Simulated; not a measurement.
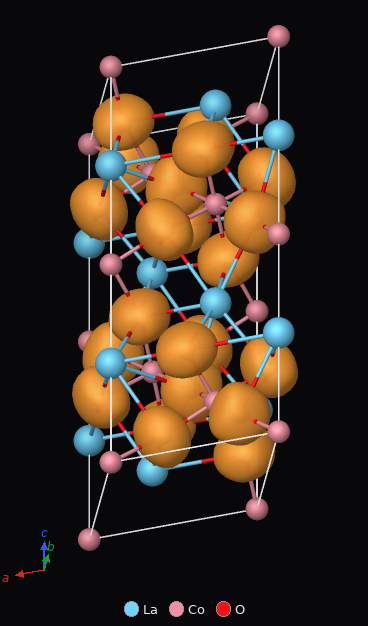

Figure 1: LaCoO3. Isosurface of the ELF at 0.6 (orange), seen at an oblique angle. Core shells and regions of very low density are left out. Sticks mark near contacts.

Space group R-3c; computed pressure about 4 GPa in this cell; the program warned that a starting moment wasn't kept; spin-polarised.

The calculation used Kohn-Sham DFT of a periodic cell, PBE, built-in PAW.

In a PAW calculation such maps are meaningful between the atoms, not at the nuclei.

> What do the ELF domains correspond to?

The ELF exceeds this value in 18 regions wrapped around O (the valence shell of each), counted in one cell of 30 atoms. Any copies at cell faces, edges or corners count once. Profiles from the grid: Co–O (1.92 Å): the ELF peaks at about 0.80 in the valence shell of O, 0.6 Å from its nucleus, and is about 0.20 at the midpoint: no shared electron pair shows on this line. La–O (2.43 Å): the ELF is about 0.25 at the midpoint: an ionic contact with no shared pair.

The PBE single point behind this (10 atoms in its input) took 8.4 min of wall time on 4 threads of Intel Xeon at 2.7 GHz, with a peak memory of 4.2 GiB. The host was shared with other jobs. The program was a development build.
